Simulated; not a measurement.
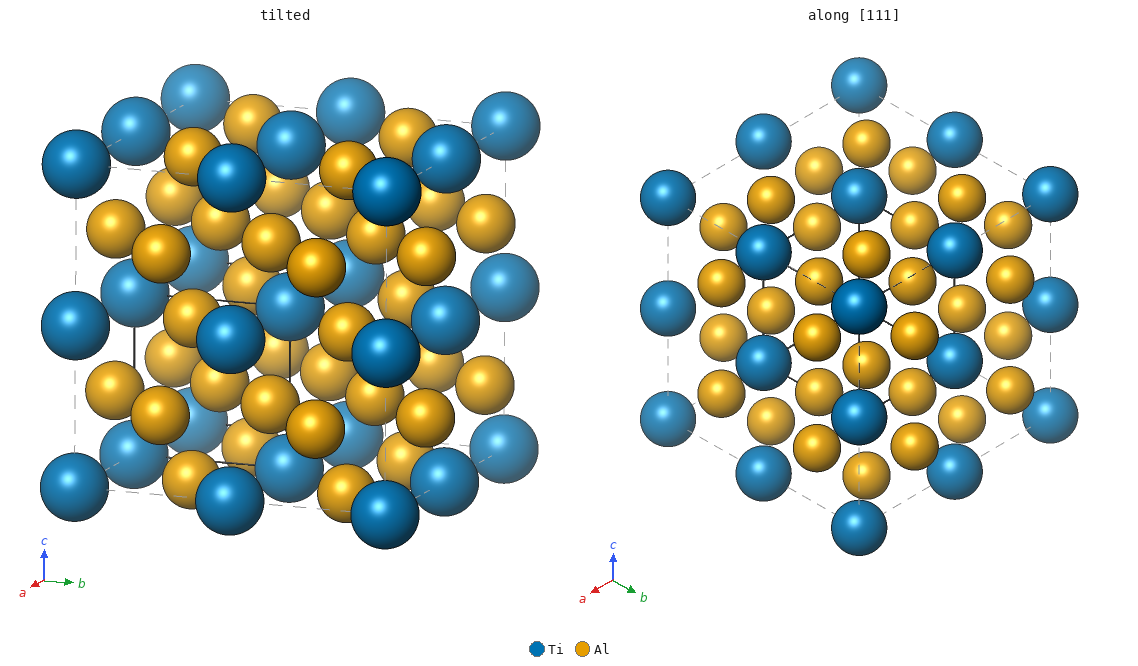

We look at a spheres-only model of the crystal slightly off an axis and along [111]. A block of 2×2×2 cells is shown, with one unit cell in solid outline.

In words:

- Its composition is TiAl₃.
- The structure is triclinic, space group P1.
- It is a distorted form of a primitive cubic structure, space group Pm-3m (No. 221) within 0.60 Å: Cu₃Au (L1₂) type.
- With Z = 1, the cell contains 1 Ti, 3 Al.

The structure was taken from a structure listed in the Materials Project. The cell was then strained or its atoms displaced on purpose. The program was used for an electronic-structure calculation on it.

At this level of theory the cell isn't at rest (force components up to 1.7 eV/Å), so its distances can differ from those at equilibrium, the more so the softer the solid.

Timing: the PBEsol single point behind this (4 atoms in its input) took 39 s of wall time on one thread (processor not recorded). The program was a development build.
